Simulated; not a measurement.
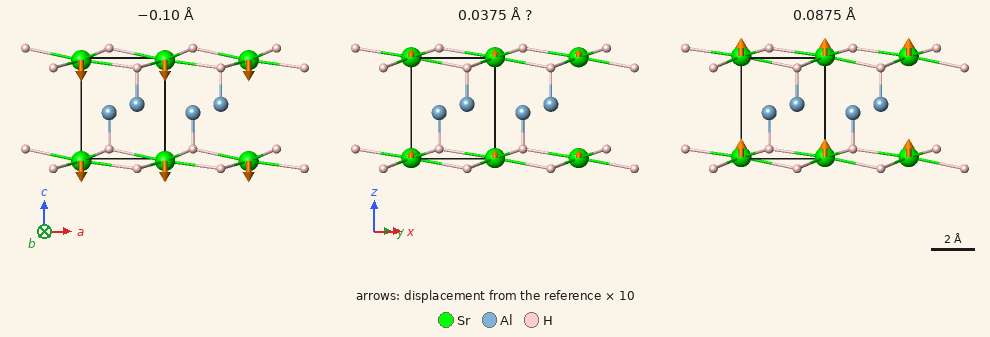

A scan of solid SrAl₂H₂ (P-3m1): the whole Sr sublattice is shifted rigidly, along Cartesian [0 0 1], all else fixed. The picture is a ball-and-stick view of the cell of the calculation, repeated 2 × 1 × 1 with one cell outlined, seen along the b axis. Orange arrows: displacements from the reference.

Theory: DFT r2SCAN, scalar-relativistic, plane waves, PAW. (plane-wave cutoff 500 eV; k-point mesh 12 × 12 × 10; occupations gaussian; smearing width 0.15 eV; no spin polarisation). Energies (free energies at the smearing named) are counted from the cell as listed in its source, which wasn't relaxed.

```
displacement (Å)  energy change (meV/cell)
         −0.1000                      12.8
         −0.0500                       3.2
          0.0000                       0.0
          0.0125                       0.2
          0.0250                       0.8
          0.0375                         ?
          0.0625                       5.0
          0.0750                       7.2
          0.0875                       9.8
```

Fill in the missing row.

Answer. A straight line between the two neighbours gives 2.2 meV/cell. A cubic through the four nearest rows (0.0125, 0.0250, 0.0625, 0.0750) gives, with Lagrange weights, (−0.3000)(0.2) + (1.0000)(0.8) + (0.5000)(5.0) + (−0.2000)(7.2) = 1.8 meV/cell. The calculation gives 1.8 meV/cell, so the cubic is right to the digits shown and the straight line 0.4 meV/cell too high, as the curve bends upwards here.

The whole profile:

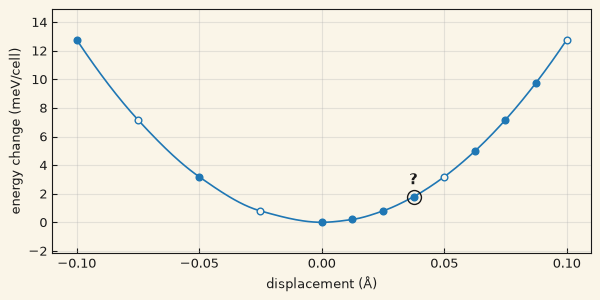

Cost: 9 of the runs behind this (r2SCAN single point; inputs of 5 atoms) took 40 to 74 s of wall time each (median 55 s), on one thread of Arm Neoverse V1. Launch command: `dft run input.yaml --threads 1 --pin off --max-ram 2560MiB --backend cpu --events-out ev --progress --plain --runs-dir out`. The hosts were shared, so the times are rough. The program was a development build.
